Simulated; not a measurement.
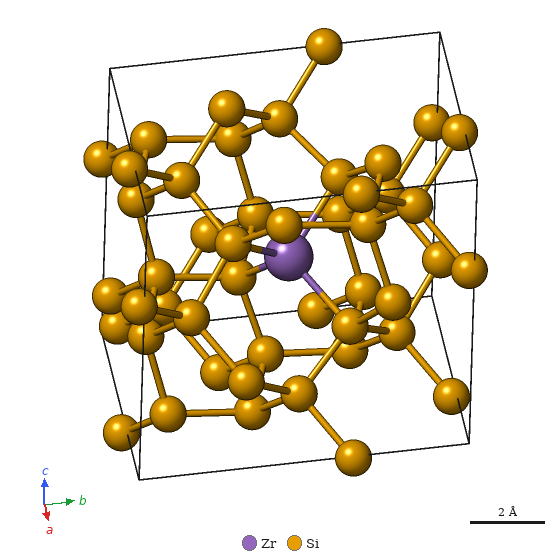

The figure gives a ball-and-stick picture of the atoms, viewed from a general direction. Lines trace the edges of the supercell. The host is Si, in a cell of 36 sites, and the cell is neutral.

> How does this supercell depart from the perfect host?

Zirconium on a silicon site (a substitutional impurity). It is bonded to four Si in a tetrahedral arrangement at about 2.6 Å.

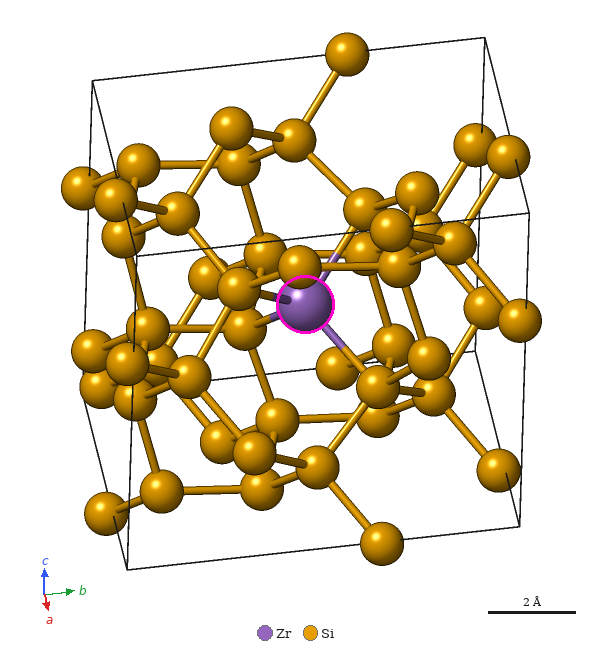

The same cell with a ring at the defect's site.

The atoms were relaxed in the host's cell with the program, DFT PBE, scalar-relativistic, plane waves, PAW.

Cost: the PBE relaxation behind this (36 atoms in its input) took 84 s of wall time on 4 threads of Arm Neoverse V1, with a peak memory of 1.8 GiB. The machine was shared, and the program was a development build.
